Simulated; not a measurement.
System: MgRh, space group Pm-3m (No. 221).

Structure:
```
CELL_PARAMETERS angstrom
3.09920 0.00000 0.00000
0.00000 3.09920 0.00000
0.00000 0.00000 3.09920
ATOMIC_POSITIONS crystal
Mg 0.00000 0.00000 0.00000
Rh 0.50000 0.50000 0.50000
```

Calculation: volume and cell lengths of one structure relaxed by several density functionals; plane waves with PAW datasets, Γ-centred k mesh. All runs: no spin polarisation.

| setting | value |
| --- | --- |
| occupations | Gaussian |
| smearing width | 0.1 eV |

The space group named is that of the starting cell.

Predict the volume by functional. The cases: PBE+D3(BJ); PBE; LDA.

LDA gives 14.15 Å³/atom, PBE+D3(BJ) 14.52 Å³/atom and PBE 15.22 Å³/atom.

```json
{"functional": "PBE+D3(BJ)", "volume (Å³/atom)": "14.52"}
{"functional": "PBE", "volume (Å³/atom)": "15.22"}
{"functional": "LDA", "volume (Å³/atom)": "14.15"}
```

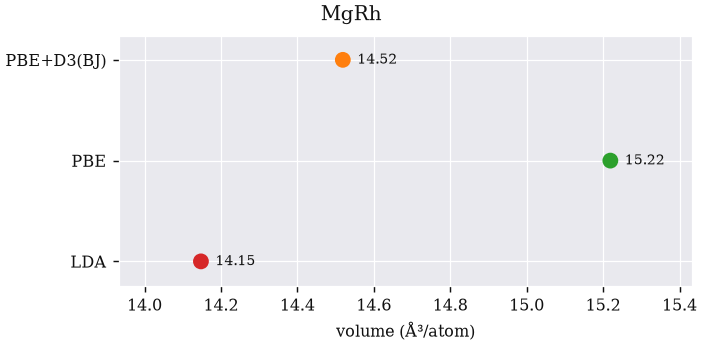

Run times: 3 of the runs behind this (inputs of 2 atoms) took 3.5 to 14 s of wall time each, on 1 to 4 threads of AMD EPYC 7R43 (Zen 3) or Arm Neoverse V2. The hosts were shared, so the times are rough. The program was a development build.
